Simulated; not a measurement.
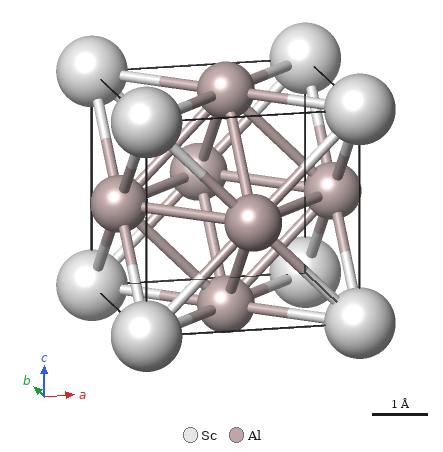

Structure drawing (ball-and-stick), viewed slightly off an axis. The outline marks the conventional unit cell.

**Find the formula by counting the atoms in the cell.**

ScAl₃. The cell holds 1 Sc, 3 Al, counting shared atoms by their share.

**Give the crystal system and centring.**

Primitive cubic.

**Name the space group.**

Pm-3m (No. 221), with Sc on 1a and Al on 3c.

**Give the prototype.**

Cu₃Au (L1₂) type.

**Does the bonding give isolated units, chains, sheets or a framework?**

The bonds build a three-dimensional framework.

Origin of the cell: a structure listed in the Materials Project. Earlier steps of the study may have refined or changed the cell and positions. An electronic-structure calculation with the program was run on it.

Cost: the run behind this (4 atoms in its input, 2 SCF iterations) needed 91 s (wall time) on one thread of Intel Xeon Platinum 8259CL (Skylake/Cascade Lake), with a peak memory of 0.68 GiB. The host was shared, and the program was a development build.
